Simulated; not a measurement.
## Energy of PdP2 along an even scaling of the cell

System: PdP2 (C2/c, 6 atoms in the cell).
Method: Kohn-Sham DFT of a periodic cell, PBE, built-in PAW, no spin polarisation.

The 6 runs differ only in the geometry, by an even scaling of the cell at fixed fractional positions. The structure derives from a Materials Project entry.

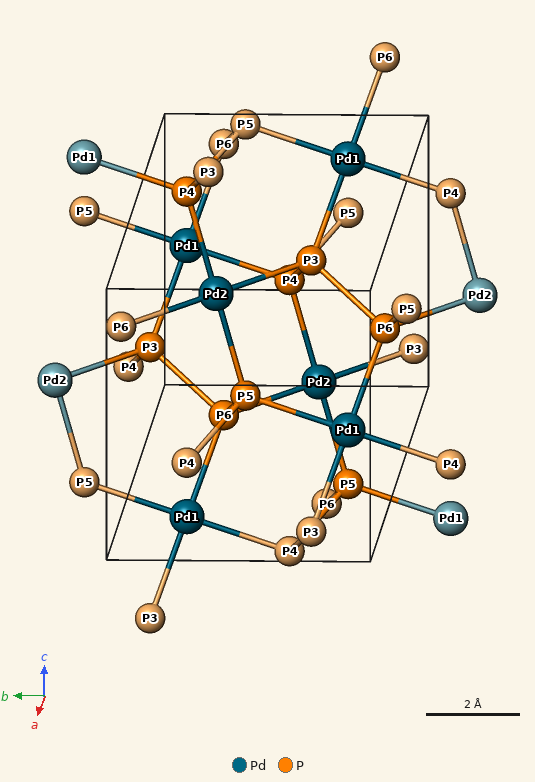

Figure 1. The structure of run 4 (ball-and-stick view of the cell 2 times as large as that of the calculation, set on its symmetry axes, seen at an oblique angle; neighbours outside the cell are drawn fainter; atoms are numbered from 1 in the order of the input).

## Input of run 4
```yaml
crystal:
  lattice:
    - [3.4450072715, -2.9287274359, 0.0]
    - [3.4450072715, 2.9287274359, 0.0]
    - [-3.0907683712, 0.0, 5.0035173896]
  atoms:
    - { symbol: Pd, position: [0.0, 0.5, 0.0] }
    - { symbol: Pd, position: [0.5, 0.0, 0.5] }
    - { symbol: P, position: [0.93869798, 0.68960148, 0.66601178] }
    - { symbol: P, position: [0.31039852, 0.06130202, 0.83398822] }
    - { symbol: P, position: [0.68960148, 0.93869798, 0.16601178] }
    - { symbol: P, position: [0.06130202, 0.31039852, 0.33398822] }
hamiltonian:
  xc: pbe
  pseudopotentials: { kind: paw }
kpoints:
  mp_grid: { grid: [7, 7, 6] }
scf:
  occupations: { method: fermi_dirac, width: 0.05 }
output:
  forces: true
  stress: true
  eigenvalues: true
```

Command:
```bash
dft run input.yaml --threads 2 --pin off --max-ram 5120MiB --backend cpu --events-out ev --progress --plain --runs-dir out
```

Lattice vectors (Å) and fractional positions of run 4:
```
   3.445007   -2.928727    0.000000
   3.445007    2.928727    0.000000
  -3.090768    0.000000    5.003517
Pd  0.000000  0.500000  0.000000
Pd  0.500000  0.000000  0.500000
P   0.938698  0.689601  0.666012
P   0.310399  0.061302  0.833988
P   0.689601  0.938698  0.166012
P   0.061302  0.310399  0.333988
```

Run 3 differs from it as follows:
```diff
-    - [3.4450072715, -2.9287274359, 0.0]
-    - [3.4450072715, 2.9287274359, 0.0]
-    - [-3.0907683712, 0.0, 5.0035173896]
+    - [3.4218857207, -2.9090709548, 0.0]
+    - [3.4218857207, 2.9090709548, 0.0]
+    - [-3.0700243343, 0.0, 4.9699357241]
```

## Results, with one run withheld

```tsv
run	volume per atom (Å³)	free energy per atom, from the lowest run given (meV)	pressure (GPa)	gap on the mesh (eV)
1	15.818	44.07	12.19	0.34
2	16.155	22.38	8.53	0.38
3	16.491	?	?	?
4	16.828	0.00	2.36	0.45
5	17.501	0.82	−2.56	0.52
6	17.837	8.40	−4.62	0.55
```

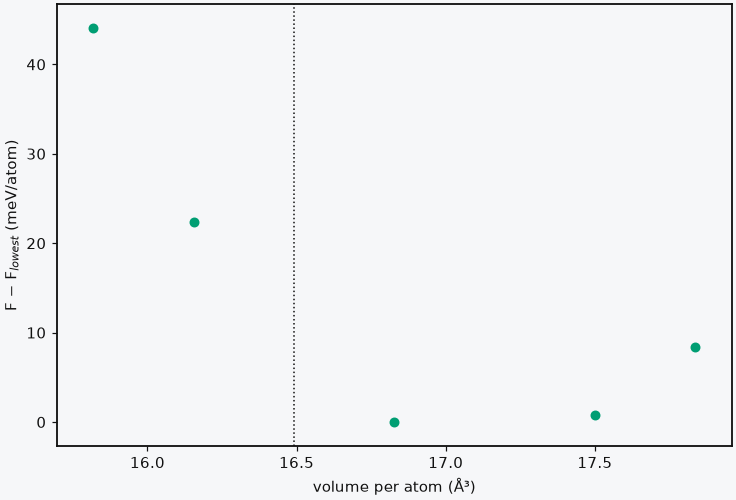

Figure 2. Free energy per atom of the runs given; the dotted line marks run 3.

Fit the runs given and predict run 3.

A cubic polynomial in V^(−2/3) (the Birch–Murnaghan form), fitted to the 5 runs given, misses them by at most 0.01 meV per atom. With x = V^(−2/3) − 0.15246 Å⁻², it reads F = 0.46458 + 2685.5 x + 6.8088e+05 x² + 1.5842e+06 x³ (meV per atom). At run 3 it gives 7.97 meV per atom, and the run itself gives 7.95. The slope of the fit gives a pressure −dF/dV of 5.27 GPa there, and the run prints 5.27 GPa. The fit has its minimum at 17.132 Å³ per atom, where V d²F/dV² gives 126 GPa. Cell shape and fractional positions are held, so this is the stiffness under even scaling; the relaxed bulk modulus wasn't computed. The gap on the mesh goes, without turning, from 0.34 eV in run 1 to 0.55 eV in run 6; run 3 has 0.42 eV. These are gaps of this functional on this mesh, which can miss the band edges; they aren't the measured gap.

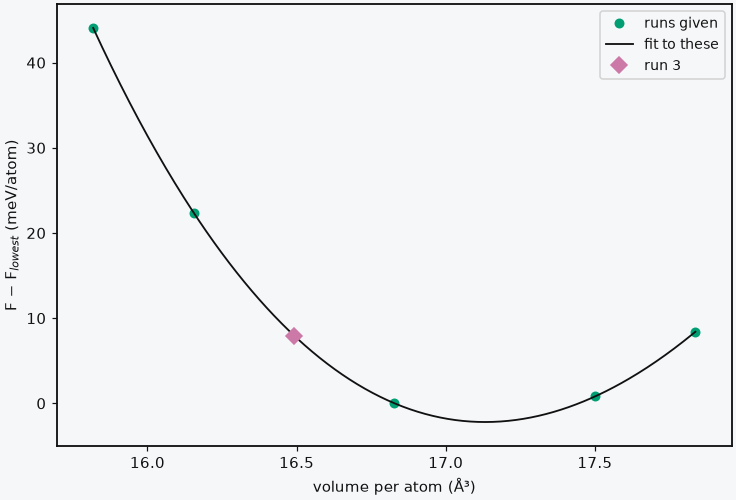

Figure 3. The fit and the withheld run.

## Output, shortened to warnings, some set-up lines, iterations and results (run 3)
```
Basis set: ecut = 420 eV, 1953 PW (Γ), exchange–correlation on 64×64×80 points (8 copies of the dense FFT grid, shifted against one another)
Symmetry: 4 space group operations
k-points: 88 of 294
Initial density: superposition of atomic densities (neutral atoms: chi_scale 0, normalization atom), corrected by the library's trained network
[...]
SCF iter   1: F=—  HF=-16971.134457 eV  |F-HF|=—  |Δ(HF+E_count)|=         —  Δρ=4.37e-3  dr2=6.48e-3  ethr=1.77e-3  ⟨swp⟩=8.5  Hψ=14731  notcnv=0
SCF iter   2: F=—  HF=-16971.130909 eV  |F-HF|=—  |Δ(HF+E_count)|=   3.55e-3  Δρ=2.25e-3  dr2=2.10e-3  ethr=1.16e-5  ⟨swp⟩=3.1  Hψ=6053  notcnv=0  defer=36
SCF iter   3: F=—  HF=-16971.130844 eV  |F-HF|=—  |Δ(HF+E_count)|=   6.51e-5  Δρ=4.58e-4  dr2=2.46e-4  ethr=3.75e-6  ⟨swp⟩=2.5  Hψ=5490  notcnv=0  defer=36
SCF iter   4: F=—  HF=-16971.130820 eV  |F-HF|=—  |Δ(HF+E_count)|=   2.42e-5  Δρ=1.61e-4  dr2=3.48e-5  ethr=4.40e-7  ⟨swp⟩=2.3  Hψ=3968  notcnv=0  defer=36
SCF iter   5: F=—  HF=-16971.130828 eV  |F-HF|=—  |Δ(HF+E_count)|=   8.25e-6  Δρ=5.53e-5  dr2=3.90e-6  ethr=6.21e-8  ⟨swp⟩=2.1  Hψ=4396  notcnv=0  defer=36
SCF iter   6: F=—  HF=-16971.130828 eV  |F-HF|=—  |Δ(HF+E_count)|=   3.26e-7  Δρ=1.25e-5  dr2=1.38e-7  ethr=6.96e-9  ⟨swp⟩=2.1  Hψ=4366  notcnv=0  defer=36
SCF iter   7: F=-16971.130828 eV  HF=-16971.130828 eV  |F-HF|=5.51e-9  |Δ(HF+E_count)|=   1.74e-7  Δρ=2.30e-6  dr2=6.50e-9  ethr=1.79e-10  ⟨swp⟩=9.5  Hψ=13796  notcnv=0
SCF 1 converged in 7 iterations: F = -16971.130828 eV  dr2 = 6.50e-9
SCF converged after 7 iterations
Free energy (F): -16971.130828 eV
Harris-Foulkes:  -16971.130828 eV  (|F-HF|=5.51e-9)
Internal energy: -16971.130563 eV  (E = F + TS)
E sigma→0 (E₀):  -16971.130696 eV
Entropy (-TS):   -0.000266 eV (-0.044 meV/atom)
Fermi energy:    12.033912 eV
--- Per-component energies (eV) ---
  E_band       = -488.981231
  E_kinetic    = 1316.405053
  E_local      = -5840.212907  (includes V_loc(G=0)·N_el)
  E_nonlocal   = 564.588693
  E_hartree    = 2415.155138
  E_xc         = -588.089357
  E_vxc        = -672.802506  (∫ρ·V_xc dr)
  E_paw        = -9776.387776  (= ΣΔE_a)
  E_vpaw       = -687.272131  (= ΣTr[D̂ρ^β])
  E_aug_tail   = 0.000424  (compensation charges beyond the density's cutoff)
  E_ewald      = -5062.589830
  E_smearing   = -0.000266  (= −TS)
  E_closure    = -0.000000  (closes the sum)
  Σ components = -16971.130828   (vs F -16971.130828, Δ=0.00e0)
--- Forces (eV/Å), atoms counted from 1 ---
  atom   1  Pd     0.00000000     0.00000000     0.00000000
  atom   2  Pd    -0.00000000     0.00000000     0.00000000
  atom   3  P     -0.21414437     0.07936029     0.04245571
  atom   4  P      0.21414437     0.07936029    -0.04245571
  atom   5  P     -0.21414437    -0.07936029     0.04245571
  atom   6  P      0.21414437    -0.07936029    -0.04245571
  max |Σ_I F_I| component: 2.78e-17 eV/Å
--- Stress (GPa, compression-positive) ---
        4.827879       0.000000      -0.981635
        0.000000       5.846575       0.000000
       -0.981636       0.000000       5.132520
  P = ⅓ Tr σ = 5.2690 GPa (52.690 kbar)
```

Time and hardware: 6 timed runs behind this (PBE single point; inputs of 6 atoms) took 6.6 to 7.3 s of wall time each (median 6.9 s), on 2 threads of Arm Neoverse V2. The hosts were shared with other jobs. The program was a development build.
